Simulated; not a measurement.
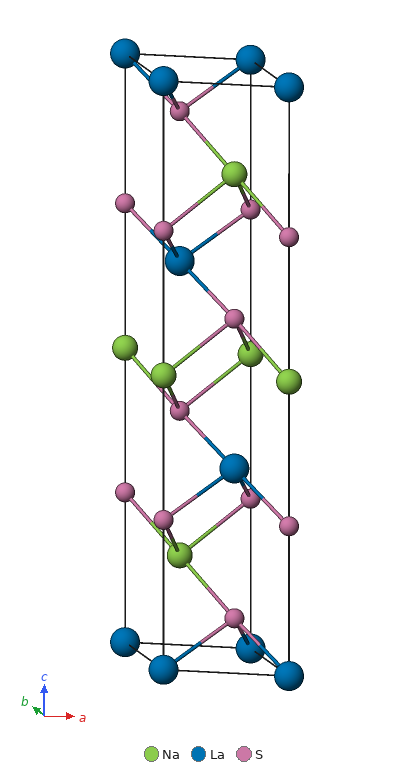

Ball-and-stick representation of a periodic structure, projected slightly off an axis. The conventional unit cell is outlined; an atom on or near a face, edge or corner is repeated at each equivalent position.

Pairs joined by sticks: La–S up to 3.65 Å, Na–S up to 3.52 Å (cut-off distances).

> Find the formula by counting the atoms in the cell.

NaLaS$_{2}$. The cell holds 3 Na, 3 La, 6 S, counting shared atoms by their share.

> What are the crystal system and the lattice centring?

Rhombohedral (trigonal R) lattice; the crystal system is trigonal.

> Identify the space group.

R-3m (No. 166), with Na on 3b, La on 3a and S on 6c.

Provenance: a structure listed in the Materials Project. This is the structure after a relaxation with the program, DFT, r2SCAN, plane waves, PAW.

The r2SCAN relaxation behind this (4 atoms in its input) took 23 s of wall time on 2 threads of Intel Xeon Platinum 8488C (Sapphire Rapids), with a peak memory of 0.74 GiB. The host was shared with other jobs. The program was a development build.
